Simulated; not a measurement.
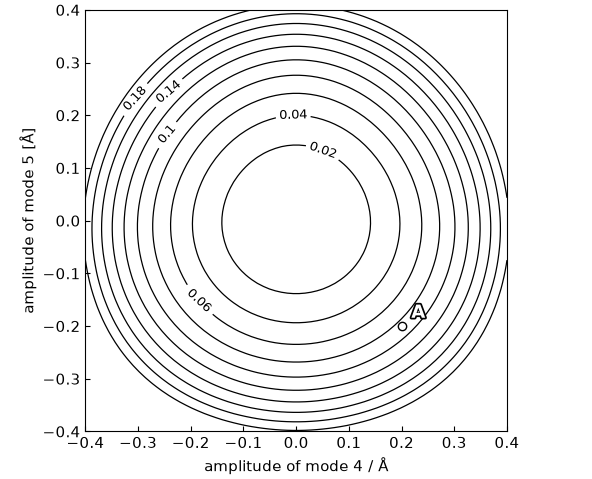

GaSb (P6_3mc, No. 186; 4 atoms in the cell). 
- The energy is mapped over two normal modes frozen in (zone-centre modes of the 4-atom cell of this scan).
- First axis: amplitude of mode 4 (37 cm⁻¹), largest displacement. Second axis: amplitude of mode 5 (37 cm⁻¹), largest displacement.
- Nothing is relaxed (the cell and all other modes fixed).
- The scan uses a 5 × 5 grid; 15 points were computed and 10 follow by symmetry.
- Points are written as (first, second).
- Energies are in eV per cell, from the lowest grid point.
- 17 points of the grid have a gap on the k-mesh.
- The calculation used an electronic-structure code, DFT PBEsol, scalar-relativistic, plane waves, PAW. Settings: cutoff 420 eV, k-mesh 12×12×6 in the order of the run's cell vectors, gaussian smearing 0.15 eV, no spin polarisation.

In the figure: contour lines labelled in eV (none above 0.2), the point A. Between grid points the surface is interpolated.

Q: Is A at rest? If not, where is it pushed?

A: A, at (0.2 Å, −0.2 Å), is not a stationary point. The computed force is 0.47 eV for each Å towards smaller values of the first coordinate and 0.5 eV for each Å towards larger values of the second coordinate.

PAW datasets: the set soft_1.

The run behind this (4 atoms in its input) took 21 min on 2 threads of Arm Neoverse N1. Launch command: `dft run input.yaml --threads 2 --pin off --max-ram 4096MiB --backend cpu --events-out ev --progress --plain --runs-dir out`. The host was shared with other jobs. The program was a development build.
